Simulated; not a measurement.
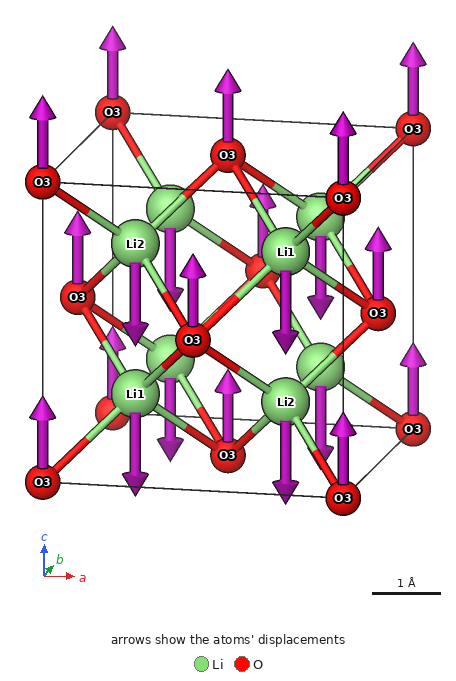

The lowest optical mode of solid Li2O, space group Fm-3m (No. 225), at the zone centre. Displacements are drawn as purple arrows; their common scale and sign are arbitrary. Style: ball-and-stick. Shown: the conventional cell (4 times the calculation's cell), slightly off an axis. Lengths and directions refer to the drawn axes.

Theory: DFT PBEsol, scalar-relativistic, plane waves, PAW. (plane-wave cutoff 420 eV; k-point mesh 8 × 8 × 8; occupations fixed; no spin polarisation)

Frequencies are those without the non-analytic (LO–TO) term.

Question: Is the structure stable against all modes at this point?

Answer: Yes: this softest mode has a real frequency, and so have all others here. That speaks for this wave vector alone: the rest of the zone isn't judged here. This is the T₁u mode (triply degenerate; one member of the set is drawn) at 55.0 meV, the lowest optical level, infrared-active by symmetry. The Li sublattice moves against the O sublattice, along c; the kinetic energy is shared as Li 54 %, O 46 %. Its infrared intensity is 30 (D/Å)²/amu for the set. The value is the transverse one; the longitudinal partner lies at 706 cm⁻¹.

Timing: the PBEsol phonon run behind this took 9.7 s on one thread of Arm Neoverse V1, with a peak memory of 0.37 GiB. The command was `dft run input.yaml --threads 1 --pin off --max-ram 4096MiB --backend cpu --events-out ev --progress --plain --runs-dir out`. The host was shared, so the time is rough. The program was a development build.
